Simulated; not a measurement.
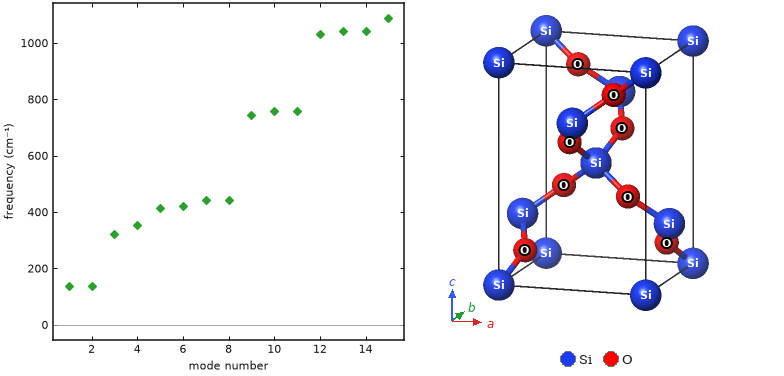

Method: harmonic phonon frequencies at the zone centre with atoms at rest in the given cell, without the long-range term of polar modes, the three translations left out, imaginary frequencies are negative; plane waves with PAW datasets, Γ-centred k mesh. Level: PBE, no spin polarisation.

wave cutoff 420 eV; k mesh 6×6×6; occupations fixed; volume relative to the relaxed cell 0.98; phonon method linear response.

The given structure:
```yaml
crystal:
  lattice:
    - [-2.49246, 2.49246, 3.67959]
    - [2.49246, -2.49246, 3.67959]
    - [2.49246, 2.49246, -3.67959]
  atoms:
    - { symbol: Si, position: [0.00000, 0.00000, 0.00000] }
    - { symbol: Si, position: [0.75000, 0.25000, 0.50000] }
    - { symbol: O, position: [0.97409, 0.62500, 0.84909] }
    - { symbol: O, position: [0.37500, 0.22409, 0.34909] }
    - { symbol: O, position: [0.77591, 0.12500, 0.15091] }
    - { symbol: O, position: [0.87500, 0.02591, 0.65091] }
```

Zone-centre optical phonon frequencies (the three acoustic modes are left out) for SiO₂, space group I-42d (No. 122). The conventional cell is drawn beside the plot.

No frequency is imaginary, so the structure is stable to these displacements (zone-boundary modes weren't tested here). The highest mode lies at 1086.8 cm⁻¹ (without the field of polar modes). The optical modes lie at 137.1 (×2), 322.0, 354.1, 412.2, 420.7, 443.9 (×2), 742.8, 756.9 (×2), 1032.5, 1042.7 (×2), 1086.8 cm⁻¹.

Run time: the PBE phonon run behind this took 1.7 min (wall time) on 2 threads of Arm Neoverse V2, with a peak memory of 1.1 GiB. The command was `dft run input.yaml --threads 2 --pin off --max-ram 7168MiB --backend cpu --events-out ev --progress --plain --runs-dir out`. The host was shared, and the program was a development build.
